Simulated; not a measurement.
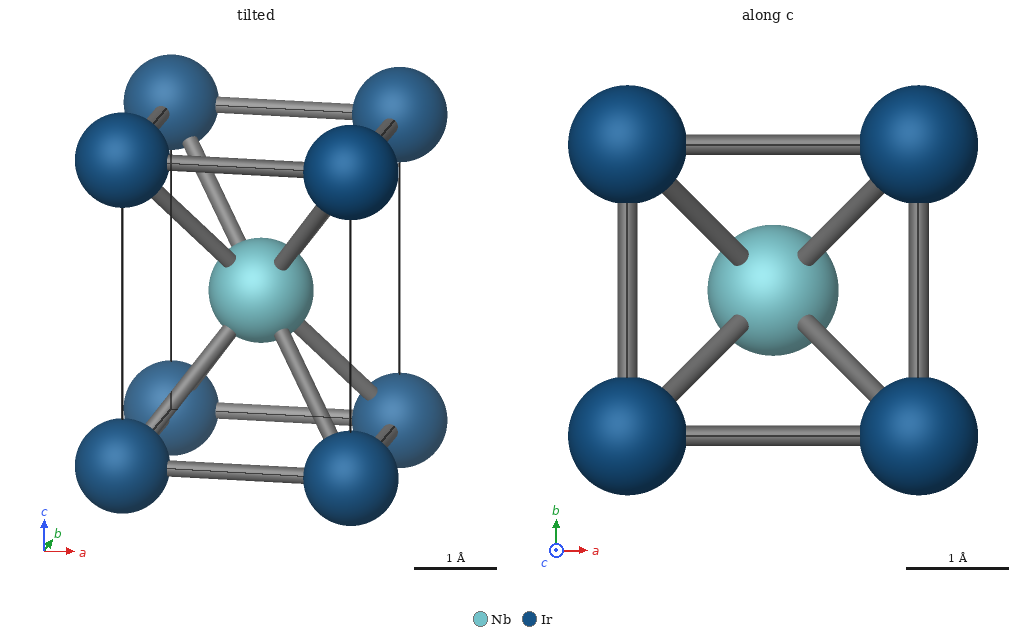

View slightly off an axis and along the c axis, drawn as a ball-and-stick model. The edges of the conventional unit cell are marked. Cell: a = 2.87 Å, b = 2.87 Å, c = 3.89 Å, α = 90.00°, β = 90.00°, γ = 90.00°.

The cell started as a structure as deposited in the Crystallography Open Database. Earlier steps of the study may have refined or changed the cell and positions. It went into a calculation with the program.

What structure is drawn here?

It has the composition NbIr. Space group: P4/mmm (No. 123). Lattice: primitive tetragonal. The arrangement is known as CuAu (L1₀) type. Cell content 1 Nb, 1 Ir; Z = 1. About every Nb there are eight Ir and four Nb in a cuboctahedral arrangement (about 2.8 Å to Ir, 2.9 Å to Nb). Ir is linked to eight Nb and four Ir in a cuboctahedral arrangement (about 2.8 Å to Nb, 2.9 Å to Ir). The bonds build a three-dimensional framework.

Theory: DFT r2SCAN, scalar-relativistic, plane waves, PAW. Numerical settings: E_cut = 500 eV, the zone sampled with 14×14×12 points, Gaussian smearing of 0.1 eV, no spin polarisation.

Does it come out as a metal, or with a gap?

A metal: bands cross the Fermi level.

Predict the Bader charges.

Nb +1.23 e; Ir -1.23 e.

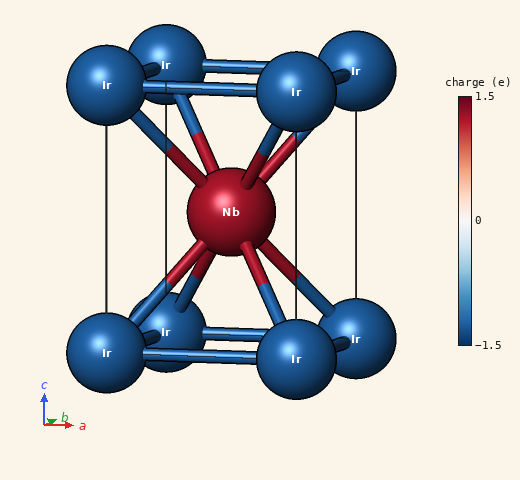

The atoms coloured by those charges. The run's cell of 2 atoms is drawn.

Does the calculation find this structure at rest?

No. All forces vanish to within 0.01 eV/Å. The pressure is -3.7 GPa, so the cell would contract.

Timing: the r2SCAN single point behind this (2 atoms in its input) took 69 s (wall time) on one thread of Arm Neoverse V1. The command was `dft run input.yaml --threads 1 --pin off --max-ram 2560MiB --backend cpu --events-out ev --progress --plain --runs-dir out`. The host was shared with other jobs. The program was a development build.
